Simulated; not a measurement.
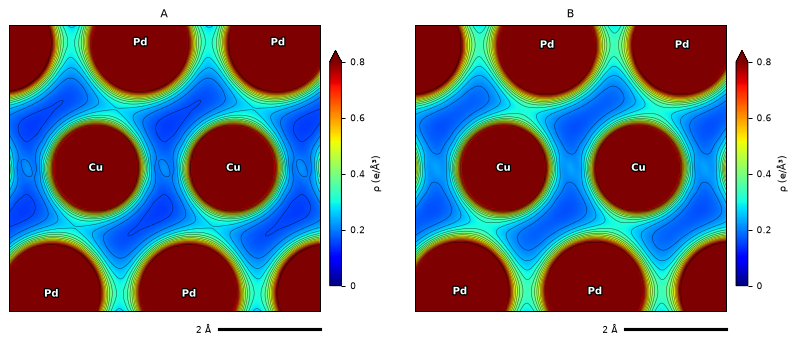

CuPd. The valence charge density (pseudo) of two cells that differ in size, on the (101̄) plane of each (indices in the axes of the calculation cell), at one length scale and on one colour scale; one has 14.0 and the other 14.8 Å³ an atom.

Method: Kohn-Sham DFT of a periodic cell, PBEsol, built-in PAW.

Question: Which is the denser cell? Describe the effect of the change.

Answer: Panel B is the smaller cell, by 6 % in volume. From the larger cell to the smaller, the shortest Cu–Cu contact goes from 2.72 to 2.67 Å, and the density at its midpoint from 0.22 to 0.23 e/Å³; Pd–Pd goes from 2.72 to 2.67 Å, and the density at its midpoint from 0.31 to 0.34 e/Å³; Cu–Pd goes from 2.64 to 2.59 Å, and the density at its midpoint from 0.29 to 0.32 e/Å³; the pressure goes from −15 to −8 GPa.

Timing: of two timed runs behind this (PBEsol single point; inputs of 2 atoms), the shorter needed 3.8 s of wall time and the longer 4 s, on one thread of Intel Xeon at 2.3 GHz. The hosts were shared, so the times are rough. The program was a development build.
